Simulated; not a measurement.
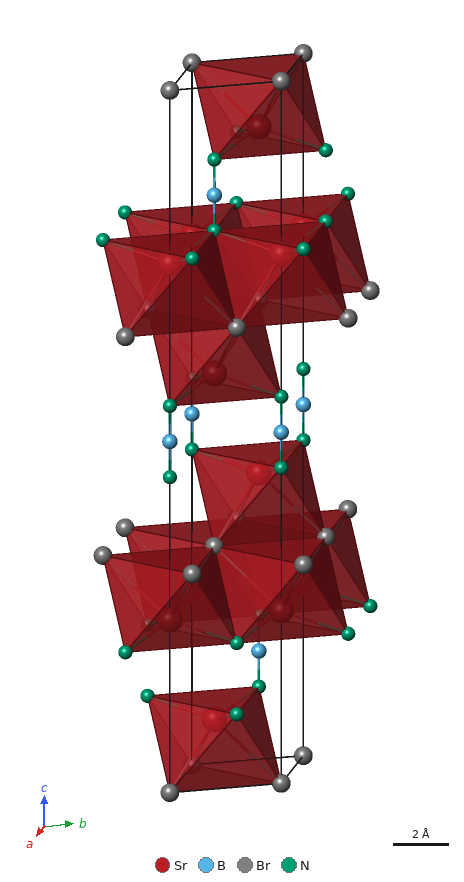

We look at a polyhedral model of the crystal slightly off an axis. Atoms at the boundary of the conventional unit cell (the box) are drawn once for each face, edge or corner they touch. Some neighbours outside the box are added.

Sr2BBrN2, space group R-3m (No. 166), a = 4.338 Å, b = 4.338 Å, c = 26.591 Å, α = 90.00°, β = 90.00°, γ = 120.00°. Starting structure: a structure listed in the Materials Project. The cell was then strained or its atoms displaced on purpose. It was run through an electronic-structure code as a DFT input.

This one geometry was computed with an electronic-structure code (DFT, plane waves, PAW) at three levels of theory: HSE06, PBE and r2SCAN. It was relaxed with r2SCAN and then strained.

### How does the band gap change with the level of theory?

PBE: a gap of 2.05 eV, indirect; r2SCAN: a gap of 2.40 eV, indirect; HSE06: a gap of 3.08 eV, indirect.

### Collect the results in a table.

| level | cutoff (eV) | k-mesh of the run's cell | gap (eV) | pressure (GPa) |
| --- | --- | --- | --- | --- |
| HSE06 | 420 | 4×4×4 | 3.08 | -4.1 |
| PBE | 420 | 8×8×8 | 2.05 | -3.0 |
| r2SCAN | 500 | 8×8×8 | 2.40 | -4.2 |

Gaps are taken on the k-mesh or band path of each run.

Wall-clock times with 6 atoms in the input: PBE single point, 6 s; r2SCAN single point, 14 s; HSE06 single point, 1.8 min. They ran on 4 threads of Arm Neoverse V1. The times give a sense of scale, and aren't a controlled comparison. The hosts were shared with other jobs. The program was a development build.
